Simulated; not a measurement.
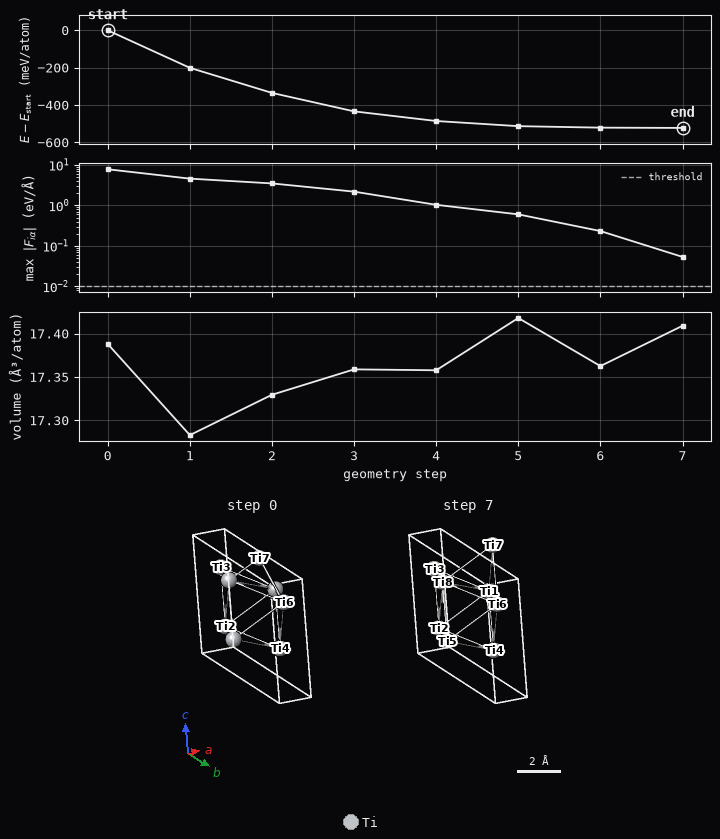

First and last geometry of a relaxation of a crystal of Ti (set up in P1), with the history of the run. The picture is a ball-and-stick view of the cell of the calculation, reduced to other axes, seen from a free direction. Lengths and directions refer to the drawn axes.

Computed with an electronic-structure code, DFT PBE, scalar-relativistic, plane waves, PAW.

Input file:
```yaml
crystal:
  lattice:
    - [-1.4692290306, -2.544779329, 4.6506340145]
    - [-1.4692290306, -2.544779329, -4.6506340145]
    - [5.8769161224, 0.0, 0.0]
  atoms:
    - { symbol: Ti, position: [0.2989293497, 0.0408803582, 0.8595088715] }
    - { symbol: Ti, position: [0.2989293497, 0.0408803582, 0.3595088715] }
    - { symbol: Ti, position: [0.7989293497, 0.5408803582, 0.8595088715] }
    - { symbol: Ti, position: [0.7989293497, 0.5408803582, 0.3595088715] }
    - { symbol: Ti, position: [0.7155960164, 0.9575470249, 0.1928422049] }
    - { symbol: Ti, position: [0.7155960164, 0.9575470249, 0.6928422049] }
    - { symbol: Ti, position: [0.1574945518, 0.4638374923, -0.0165621008] }
    - { symbol: Ti, position: [0.2155960164, 0.4575470249, 0.6928422049] }
basis:
  ecutwfc: 420
kpoints:
  mp_grid: { grid: [8, 8, 8] }
hamiltonian:
  xc: pbe
scf:
  occupations: { method: gaussian, width: 0.15 }
output:
  forces: true
  stress: true
  eigenvalues: true
relax:
  adjacent_minimum: "off"
  f_tol: 0.01
  max_steps: 80
  cell: { stress_tol: 0.1 }
```

Command:
```bash
dft run input.yaml --threads 2 --pin off --max-ram 5120MiB --backend cpu --events-out ev --progress --plain --runs-dir out
```

### Did the run converge, and what did it change?

The run was cut off at its time limit before the relaxation converged, so the last structure is only a point on the way. After 7 geometry steps the energy has fallen by 522 meV per atom. Largest force component: 7.8 eV/Å at the start, 0.054 eV/Å at the end. The pressure goes from 6.67 to −0.08 GPa. The largest move relative to the cell is that of Ti7, 1.04 Å along [2 3 3]. The volume changes by +0.1 %, with a 5.501 → 5.500 Å (0.0 %), b 5.501 → 5.502 Å (0.0 %), c 5.877 → 5.884 Å (+0.1 %). Among the contacts that change: Ti7–Ti8 4.106 → 2.943 Å, Ti7–Ti8 (another image) 1.814 → 2.939 Å, Ti2–Ti7 3.780 → 2.886 Å, Ti1–Ti7 3.260 → 4.109 Å. New near contacts form, among them: Ti2–Ti7 (3.78 → 2.89 Å), Ti5–Ti7 (3.58 → 2.94 Å), Ti6–Ti7 (3.76 → 2.95 Å), Ti7–Ti8 (4.11 → 2.94 Å). Within 0.06 Å the space group is P1 at the start and P6_3/mmc at the end; at a tighter tolerance it can be lower.

```tsv
step	E − E(0), meV/atom	largest force component, eV/Å	pressure, GPa	volume, Å³/atom
0	0.00	7.8229	6.67	17.388
1	-200.66	4.5954	4.05	17.283
2	-334.78	3.4995	2.44	17.330
3	-433.56	2.1919	1.13	17.359
4	-485.13	1.0365	0.43	17.358
5	-512.67	0.6021	-0.02	17.418
6	-520.70	0.2329	0.24	17.363
7	-522.20	0.0536	-0.08	17.409
```

Run time: the PBE cell relaxation behind this (8 atoms in its input) was stopped at its time limit after 22 min of wall time on 2 threads of Arm Neoverse V1, with a peak memory of 1.5 GiB. The host was shared with other jobs. The program was a development build.
